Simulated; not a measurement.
**AlGaN2: density, localisation and related maps**

Input file:

```
crystal:
  lattice:
    - [3.1385264188, 0.0, 0.0]
    - [0.0, 3.1385264188, 0.0]
    - [0.0, 0.0, 8.8447134538]
  atoms:
    - { symbol: Al, position: [0.4938523762, 0.5061476238, 0.25] }
    - { symbol: Al, position: [0.5061476238, 0.4938523762, 0.75] }
    - { symbol: Ga, position: [0.0450597947, 0.0450597947, 0.0] }
    - { symbol: Ga, position: [-0.0450597947, -0.0450597947, 0.5] }
    - { symbol: "N", position: [0.4682762829, -0.0010302522, 0.3695415852] }
    - { symbol: "N", position: [0.5317237171, 0.0010302522, 0.8695415852] }
    - { symbol: "N", position: [0.0010302522, 0.5317237171, 0.1304584148] }
    - { symbol: "N", position: [-0.0010302522, 0.4682762829, 0.6304584148] }
basis:
  ecutwfc: 500
kpoints:
  mp_grid: { grid: [8, 8, 4] }
hamiltonian:
  xc: r2scan
scf:
  occupations: { method: gaussian, width: 0.05 }
output:
  forces: true
  stress: true
  eigenvalues: true
  write_density: true
  write_potential: true
  elf: true
  volumetric_format: npy
```

Launched as:

```sh
dft run input.yaml --threads 2 --pin off --max-ram 5120MiB --backend cpu --events-out ev --progress --plain --runs-dir out
```

Below, planes, directions and counts refer to the conventional cell (a = 4.44 Å, b = 4.44 Å, c = 8.84 Å, α = 90.00°, β = 90.00°, γ = 90.00°).

Space group C222₁; a cell that goes back to a database of computed crystals (as listed there, or changed since), not necessarily the ambient phase; not relaxed (largest force 1.3 eV/Å).

Computed with DFT r2SCAN, scalar-relativistic, plane waves, PAW.

The density is the valence pseudo-density of a PAW calculation; it isn't the true density close to the nuclei.

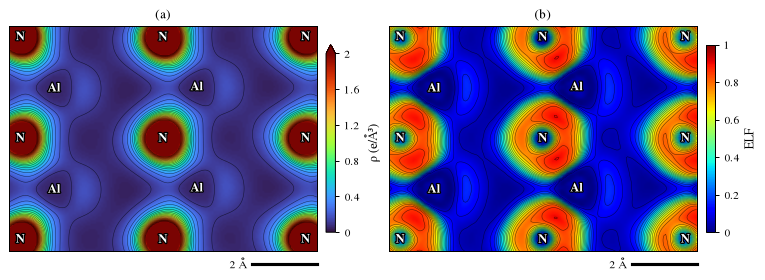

Figure 1. (a) valence charge density (pseudo); (b) ELF on the (11̄0) plane of the conventional cell.

> What does the map show?

- The section cuts through Al and N sites.
- Al–N (1.88 Å): ρ at the midpoint is about 0.72 e/Å³; the ELF peaks at about 0.90 between the atoms (a polar covalent bond).
- Between the atoms the lowest density in this plane is 0.04 e/Å³.

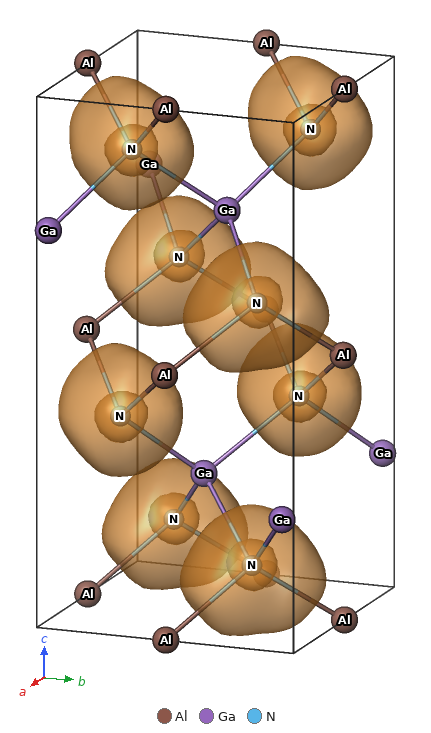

Figure 2. Isosurface of the electron localisation function at 0.65 (orange), seen slightly off an axis. Only the valence region is drawn (cores and ρ < 0.01 e/Å³ removed). Sticks mark near contacts.

> Where are the electrons localised?

The ELF exceeds this value in eight regions on N in which the atom's valence shell and bonds are merged, counted in one cell of 16 atoms. Any copies at cell faces, edges or corners count once.


 Ga–N (1.92 Å): the ELF peaks at about 0.85 in the valence shell of N, 0.7 Å from its nucleus, and is about 0.50 at the midpoint.

> Metal or insulator at this level of theory?

It is gapped, with a Kohn–Sham gap of 3.3 eV at the computed k-points, an upper bound to the gap of this method.

Time and hardware: the r2SCAN single point behind this (8 atoms in its input) needed 10 s of wall time on 2 threads of Intel Xeon 6975P-C (Granite Rapids), with a peak memory of 0.62 GiB. The host was shared, so the time is rough. The program was a development build.
